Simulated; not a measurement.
# Band-structure calculation, with input and output: InSe

System: InSe (C2/m, 4 atoms in the cell).
Method: DFT r2SCAN, scalar-relativistic, plane waves, PAW, no spin polarisation.

The structure derives from an entry of the Crystallography Open Database. Figures and captions count atoms from 1; the log counts them from 0 in places.

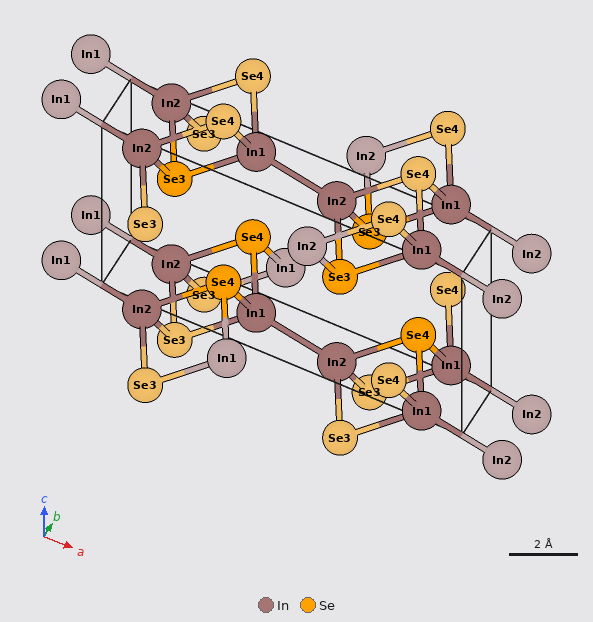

Fig. 1: The input geometry (ball-and-stick view of the cell 2 times as large as that of the calculation, set on its symmetry axes, seen slightly off an axis; neighbours outside the cell are drawn fainter; atoms are numbered from 1 in the order of the input). An atom can appear more than once, as a periodic image. Near neighbours in the periodic cell (some may lie outside the picture): In has 1 In at 2.80 Å and 3 Se at 2.68 to 2.69 Å; Se has 3 In at 2.68 to 2.69 Å.

## Input
```yaml
crystal:
  lattice:
    - [5.8153674755, -2.0505493915, -0.0768523584]
    - [5.8153674755, 2.0505493915, -0.0768523584]
    - [-1.6423821926, 0.0, 4.8022566138]
  atoms:
    - { symbol: In, position: [0.8881706606, 0.8881706606, 0.0478327514] }
    - { symbol: In, position: [0.1118293394, 0.1118293394, 0.9521672486] }
    - { symbol: Se, position: [0.6618440302, 0.6618440302, 0.6685497164] }
    - { symbol: Se, position: [0.3381559698, 0.3381559698, 0.3314502836] }
basis:
  ecutwfc: 500
kpoints:
  mp_grid: { grid: [8, 8, 6] }
  band_path:
    path:
      - [[0.0, 0.0, 0.0], [-0.28503487, 0.28503487, 0.0]]
      - [[-0.71496513, -0.28503487, 0.0], [-0.5, -0.5, 0.0], [0.0, 0.0, 0.0], [-0.5, -0.5, 0.5], [-0.74194979, -0.25805021, 0.5]]
      - [[-0.25805021, 0.25805021, 0.5], [0.0, 0.0, 0.5], [0.0, 0.0, 0.0]]
      - [[-0.5, 0.0, 0.5], [0.0, 0.0, 0.0], [-0.5, 0.0, 0.0]]
    npoints: 14
hamiltonian:
  xc: r2scan
scf:
  occupations: { method: gaussian, width: 0.02 }
  n_extra_bands: 10
output:
  forces: true
  stress: true
  eigenvalues: true
  populations: true
  dos: { projected: true, de: 0.02, nscf_kmesh: { grid: [12, 12, 9] } }
  bader: true
  write_density: true
  write_potential: true
  elf: true
  volumetric_format: npy
```

Run on 1 thread of Arm Neoverse V2, 24 GiB of memory available, shared host.

Run as:
```bash
dft run input.yaml --threads 1 --pin off --max-ram 2560MiB --backend cpu --events-out ev --progress --plain --runs-dir out
```

## Log
```
scf.n_extra_bands = 10 over 29 filled bands (N_el = 58.0): the run solves 39 bands
Engine: dft, aarch64-unknown-linux-gnu
Pseudopotentials: kind: paw
Pseudopotential: In, paw, valence charge 13, recommended cutoff 500 eV (meta_gga), In.paw
Pseudopotential: Se, paw, valence charge 16, recommended cutoff 500 eV (meta_gga), Se.paw
Functional definition: r2SCAN
  parameter k0 = 0.174
  parameter k1 = 0.065
  parameter a1 = 4.9479
  exchange = r2scan_x(k0 = k0, k1 = k1, a1 = a1)
  correlation = r2scan_c
Crystal: 4 atoms, lattice volume = 114.013 Å³
Basis set: ecut = 500 eV, 2891 PW (Γ), exchange–correlation on 180×180×160 points (64 copies of the dense FFT grid, shifted against one another)
Bands: 39, of which v1, the nominal top of the filled ones, is band 29 counted from 1 (28 counted from 0)
Symmetry: 4 space group operations
Space group: C2/m (ITA 12), of the structure as read, at distance tolerance 4.8e-5 Å
k-points: 114 of 384
Non-local potential: In, projectors of the file, l = 0: 2, l = 1: 2, l = 2: 2, l = 3: 2
Non-local potential: Se, projectors of the file, l = 0: 2, l = 1: 2, l = 2: 3, l = 3: 1
PAW form: soft (Blöchl's): semilocal exchange-correlation on the pseudo side does not see the compensation charge
PAW frozen core: In, regenerated for the run's functional (the file was generated under x = pbe(κ = 0.804, μ = 0.2195149727645171), c = pbe(β = 0.06672455060314922))
PAW frozen core: Se, regenerated for the run's functional (the file was generated under x = pbe(κ = 0.804, μ = 0.2195149727645171), c = pbe(β = 0.06672455060314922))
PAW one-centre angular grid: In, 590 points (default); XC on 289 of its mesh's 2783 points in the sphere
PAW one-centre angular grid: Se, 590 points (default); XC on 160 Gauss nodes
Initial density: superposition of atomic densities (neutral atoms: chi_scale 0, normalization atom), corrected by the library's trained network
Initial wavefunctions: pseudopotential atomic-orbital guess
Functional: x = r2scan, c = r2scan; τ floored in thin density (d = 2e-4 eV/Å³)
SCF iter   1: F=—  HF=-22182.482042 eV  |F-HF|=—  |Δ(HF+E_count)|=         —  Δρ=6.91e-3  dr2=4.57e-2  dr2_τ=1.39e-2  ethr=1.77e-3  ⟨swp⟩=6.8  Hψ=19777  notcnv=0  defer=36
preconditioner: auto → Resta (q_TF=auto, 2.438 Å⁻¹)  ε∞=2.7  [insulator: Δε(μ)=1.533 eV  Ē_g=16.384 eV  σ=0.020 eV  W_gap=1.00  n_scr=32 (ndim 8)  ℏωp=21.4 eV  f_vac=0.050  D(μ)=0.00/eV (n_scr^D=0)  ε∞_Penn≈2.7]
SCF iter   2: F=—  HF=-22182.492972 eV  |F-HF|=—  |Δ(HF+E_count)|=   1.09e-2  Δρ=2.76e-3  dr2=7.47e-3  dr2_τ=3.59e-4  ethr=7.88e-5  ⟨swp⟩=2.4  Hψ=8394  notcnv=0  defer=364
SCF iter   3: F=—  HF=-22182.493483 eV  |F-HF|=—  |Δ(HF+E_count)|=   5.12e-4  Δρ=8.22e-4  dr2=6.70e-4  dr2_τ=1.51e-5  ethr=1.29e-5  ⟨swp⟩=3.0  Hψ=7030  notcnv=0  defer=364
SCF iter   4: F=—  HF=-22182.493630 eV  |F-HF|=—  |Δ(HF+E_count)|=   1.47e-4  Δρ=2.05e-4  dr2=4.17e-5  dr2_τ=1.55e-6  ethr=1.16e-6  ⟨swp⟩=3.0  Hψ=7639  notcnv=0  defer=364
SCF iter   5: F=—  HF=-22182.493637 eV  |F-HF|=—  |Δ(HF+E_count)|=   7.20e-6  Δρ=5.87e-5  dr2=4.17e-6  dr2_τ=1.56e-7  ethr=7.19e-8  ⟨swp⟩=2.0  Hψ=6955  notcnv=0  defer=364
SCF iter   6: F=—  HF=-22182.493639 eV  |F-HF|=—  |Δ(HF+E_count)|=   1.61e-6  Δρ=1.53e-5  dr2=2.97e-7  dr2_τ=8.81e-9  ethr=7.18e-9  ⟨swp⟩=2.0  Hψ=6119  notcnv=0  defer=364
SCF iter   7: F=-22182.493639 eV  HF=-22182.493639 eV  |F-HF|=4.75e-9  |Δ(HF+E_count)|=   2.80e-7  Δρ=3.24e-6  dr2=1.28e-8  dr2_τ=6.13e-10  ethr=1.72e-10  ⟨swp⟩=13.7  Hψ=33314  notcnv=0
SCF 1 converged in 7 iterations: F = -22182.493639 eV  dr2 = 1.28e-8
  greatest PAW one-centre occupation: 1.000 electrons in one spin orbital (limit 2), on the Se atom at site 3 (counted from 0), in its partial waves of l = 2
```

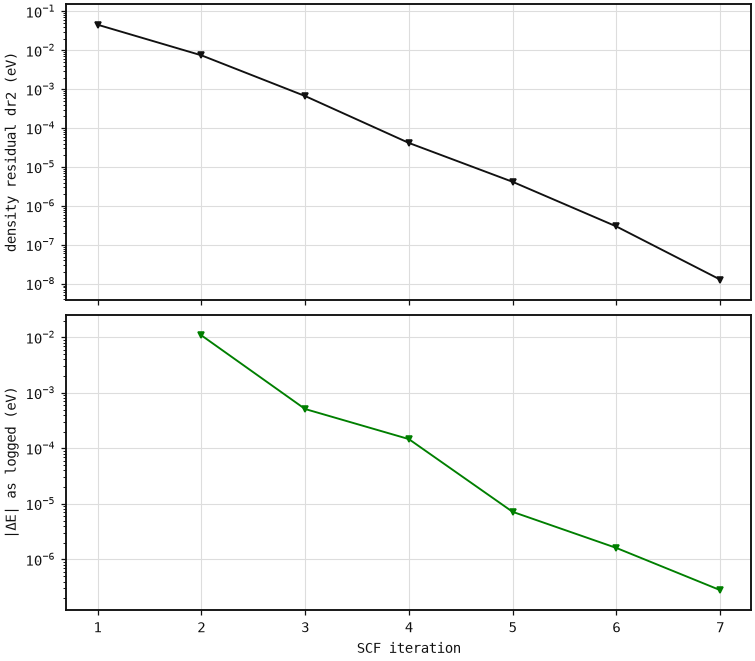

Fig. 2: Convergence of the self-consistent field: density residual dr2 and size of the energy change against the SCF iteration. The residual falls at every step.

```
NSCF: frozen V_eff on 130 k-points
NSCF: frozen V_eff on 355 k-points
SCF converged after 7 iterations
Free energy (F): -22182.493639 eV
Harris-Foulkes:  -22182.493639 eV  (|F-HF|=4.75e-9)
Internal energy: -22182.493639 eV  (E = F + TS)
E sigma→0 (E₀):  -22182.493639 eV
Fermi energy:    7.718662 eV
--- Per-component energies (eV) ---
  E_band       = -933.233410
  E_kinetic    = 722.214235
  E_local      = -7770.224579  (includes V_loc(G=0)·N_el)
  E_nonlocal   = -454.851898
  E_hartree    = 3590.346153
  E_xc         = -597.806093
  E_vxc        = -423.640190  (∫ρ·V_xc dr)
  E_paw        = -12219.337485  (= ΣΔE_a)
  E_vpaw       = -212.409830  (= ΣTr[D̂ρ^β])
  E_aug_tail   = -0.000399  (compensation charges beyond the density's cutoff)
  E_vtau       = 24.989224  (kinetic-family band-sum trace: ∫τ·v_τ [+ j·A + Jᵃ·Aᵃ] dr)
  E_ewald      = -5451.235126
  E_core_change = -1.598449  (= ΣΔE_core)
  E_smearing   = -0.000000  (= −TS)
  E_closure    = 0.000000  (closes the sum)
  Σ components = -22182.493639   (vs F -22182.493639, Δ=0.00e0)
--- Forces (eV/Å), atoms counted from 1 ---
  atom   1  In    -0.00273527     0.00000000    -0.00023089
  atom   2  In     0.00273527    -0.00000000     0.00023089
  atom   3  Se    -0.00362885     0.00000000     0.00054885
  atom   4  Se     0.00362885    -0.00000000    -0.00054885
  max |Σ_I F_I| component: 4.34e-19 eV/Å
--- Stress (GPa, compression-positive) ---
       -0.021733      -0.000000      -0.014426
       -0.000000       0.015192       0.000000
       -0.014426       0.000000       0.002844
  P = ⅓ Tr σ = -0.0012 GPa (-0.012 kbar)
--- Band table (eV; the first three rows and the last of 114) ---
  k-point 0: bands = ["-40.7691", "-40.7689", "-40.7688", "-40.7685", "-40.7438", "-40.7437", "-40.7434", "-40.7434", "-40.7318", "-40.7317", "-8.0645", "-7.9411", "-7.7508", "-7.7172", "-7.6755", "-7.6750", "-7.6231", "-7.5687", "-7.5400", "-7.3801", "-6.6523", "-4.9096", "2.2572", "3.1155", "3.3137", "4.7100", "4.9373", "5.5973", "5.8132", "10.0424", "10.2970", "11.0986", "12.2041", "12.8956", "13.0091", "14.2506", "15.7923", "17.1840", "17.7663"]
  k-point 1: bands = ["-40.7691", "-40.7688", "-40.7688", "-40.7685", "-40.7438", "-40.7437", "-40.7434", "-40.7434", "-40.7318", "-40.7317", "-8.0693", "-7.9403", "-7.7513", "-7.7160", "-7.6767", "-7.6753", "-7.6225", "-7.5685", "-7.5398", "-7.3823", "-6.5528", "-5.0230", "1.9748", "2.8705", "3.5277", "4.9841", "5.0548", "5.8326", "6.0292", "9.5267", "9.7074", "11.5138", "11.8564", "12.8912", "13.8076", "14.4410", "15.5811", "16.1260", "16.9575"]
  k-point 2: bands = ["-40.7691", "-40.7688", "-40.7688", "-40.7685", "-40.7438", "-40.7437", "-40.7434", "-40.7434", "-40.7318", "-40.7317", "-8.0779", "-7.9388", "-7.7524", "-7.7134", "-7.6799", "-7.6747", "-7.6214", "-7.5681", "-7.5395", "-7.3869", "-6.2935", "-5.3110", "1.5557", "2.4742", "4.1512", "5.0937", "5.6398", "5.8531", "6.4476", "8.8762", "9.1383", "11.4206", "11.5739", "13.5485", "14.0555", "14.1450", "15.5921", "16.3822", "16.8394"]
  k-point 113: bands = ["-40.7693", "-40.7689", "-40.7687", "-40.7684", "-40.7436", "-40.7436", "-40.7436", "-40.7434", "-40.7318", "-40.7317", "-8.0347", "-7.9053", "-7.8136", "-7.7801", "-7.7070", "-7.6827", "-7.6341", "-7.5753", "-7.4622", "-7.3792", "-6.2472", "-5.2107", "0.8080", "2.0758", "4.7057", "5.2569", "5.6258", "6.2153", "6.4985", "9.5160", "10.4671", "10.8286", "12.1162", "13.1326", "13.1777", "14.5159", "15.2880", "15.5488", "16.7628"]
--- Löwdin populations: 4 sites ---
  site symbol       q [e]
     0     In     12.6702
     1     In     12.6702
     2     Se     16.2752
     3     Se     16.2752
  spilling = 0.001882 (of n_electrons = 58.000000)
--- Bader charges: 4 sites ---
  site symbol  charge [e]  shift [e]
     0     In      0.8228     0.0017
     1     In      0.8228     0.0017
     2     Se     -0.8228     0.0017
     3     Se     -0.8227     0.0017
  estimated error of the sums over rays = 3.6e-4 e
```

## File bader_charges.tsv
```
# site	symbol	x_ang	y_ang	z_ang	partial_charge_e	electrons	volume_ang3	relative_density_drop	shared_charge_e	partial_wave_shift_e
# quadrature_error_electrons = 3.6e-4
0	In	10.2515	0.0000	0.0932	0.82275	48.17725	24.29	-	0.82275	0.00171
1	In	-0.2632	0.0000	4.5554	0.82275	48.17725	24.29	-	0.82275	0.00171
2	Se	6.5997	0.0000	3.1088	-0.82276	34.82276	32.72	-	-0.82276	0.00171
3	Se	3.3886	0.0000	1.5397	-0.82275	34.82275	32.72	-	-0.82275	0.00171
```

## File populations.tsv
```
# site	symbol	l	j	q
# orbitals = lowdin
# n_electrons = 58.000000
# spilling = 0.001882
0	In	0_5S	-	1.110537
0	In	1_5P	-	1.571274
0	In	2_4D	-	9.988385
1	In	0_5S	-	1.110537
1	In	1_5P	-	1.571274
1	In	2_4D	-	9.988385
2	Se	0_4S	-	1.749406
2	Se	1_4P	-	4.526167
2	Se	2_3D	-	9.999639
3	Se	0_4S	-	1.749406
3	Se	1_4P	-	4.526167
3	Se	2_3D	-	9.999639
```

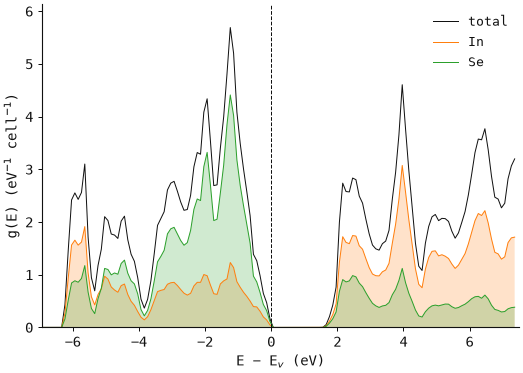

Fig. 3: Density of states (projected on Löwdin-orthogonalised atomic shells), with energies from the valence-band top. There is a gap of 1.53 eV on the k-point mesh.

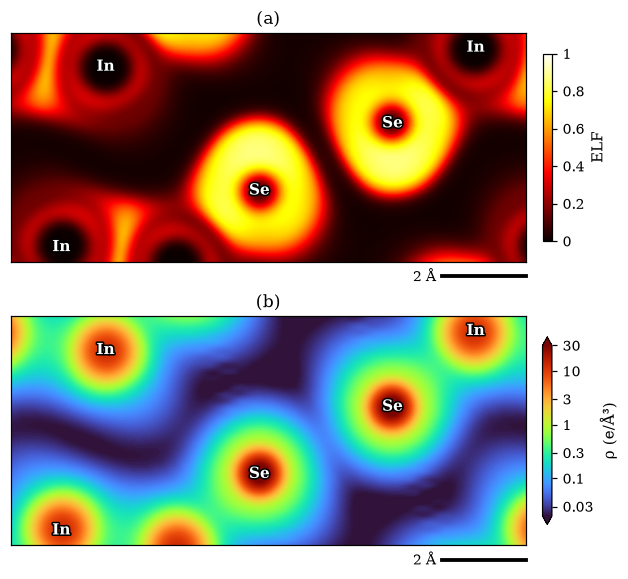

Fig. 4: (a) electron localisation function; (b) valence electron density on the (010) plane of the conventional cell. Atoms in the plane: In and Se. In–Se (2.69 Å): ρ at the midpoint is about 0.38 e/Å³; the ELF is about 0.55 at the midpoint. Away from the nuclei the density in this plane falls to 0.02 e/Å³ at its lowest. Core electrons are frozen (PAW), so the fields are smoothed inside the atomic spheres.

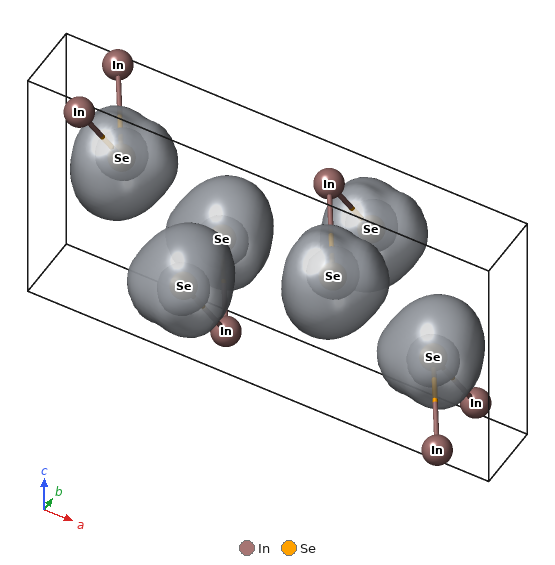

Fig. 5: Isosurface of the ELF at 0.7 (grey), seen slightly off an axis. Only the valence region is drawn (cores and ρ < 0.01 e/Å³ removed). Sticks mark near contacts. The outline is the cell set on symmetry axes. Along the contacts the grid gives the following. In–Se (2.68 Å): the ELF is about 0.55 at the midpoint. In–In (2.80 Å): the ELF peaks at about 0.60 between the atoms.

## Summary

- outcome: converged
- space group (tolerance 0.01 Å): C2/m (12)
- electrons treated: 58
- free energy: −22182.4936 eV
- Fermi energy: 7.719 eV
- gap on the k-point mesh: 1.53 eV
- gap on the band path: 1.52 eV
- pressure: 0.00 GPa
- largest force (length of the vector): 0.004 eV/Å
- wall time: 3.5 min
- peak memory: 1.5 GiB
